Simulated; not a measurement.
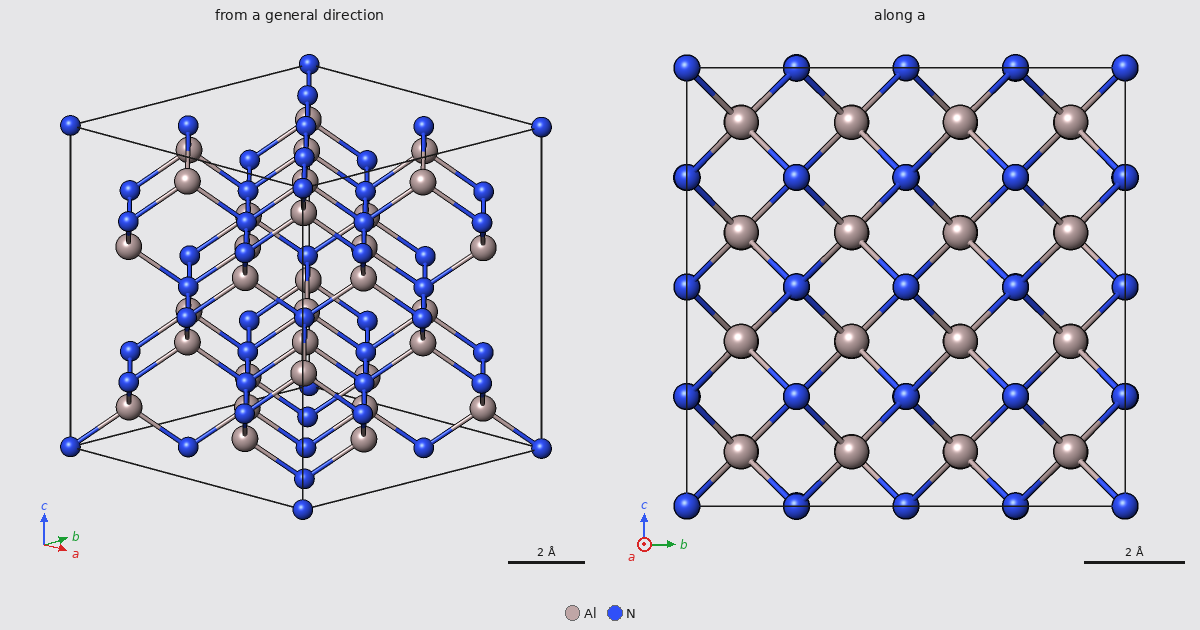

An orthographic ball-and-stick view of the structure, from a general direction and along the a axis. The frame is the conventional unit cell; atoms at its boundary are shown with their periodic copies.

Cell parameters: a = 8.806 Å, b = 8.806 Å, c = 8.806 Å, α = 90.00°, β = 90.00°, γ = 90.00°.

Sticks join Al–N up to 2.40 Å (cut-off distances).

The composition is Al8N7.

> To which lattice type does it belong?

Face-centred cubic.

> To which atoms is each N bonded?

Four Al in a tetrahedral arrangement at about 1.9 Å.

> How do the bonded atoms link up through the crystal?

The bonds build a three-dimensional framework.

Starting structure: a structure listed in the Materials Project, repeated into a supercell with a point defect put in. The atoms were relaxed in a fixed cell with DFT PBE, scalar-relativistic, plane waves, PAW.

Time and hardware: the PBE relaxation behind this (15 atoms in its input) needed 3.6 s of wall time on 4 threads of Arm Neoverse V2, with a peak memory of 0.46 GiB. The host was shared, and the program was a development build.
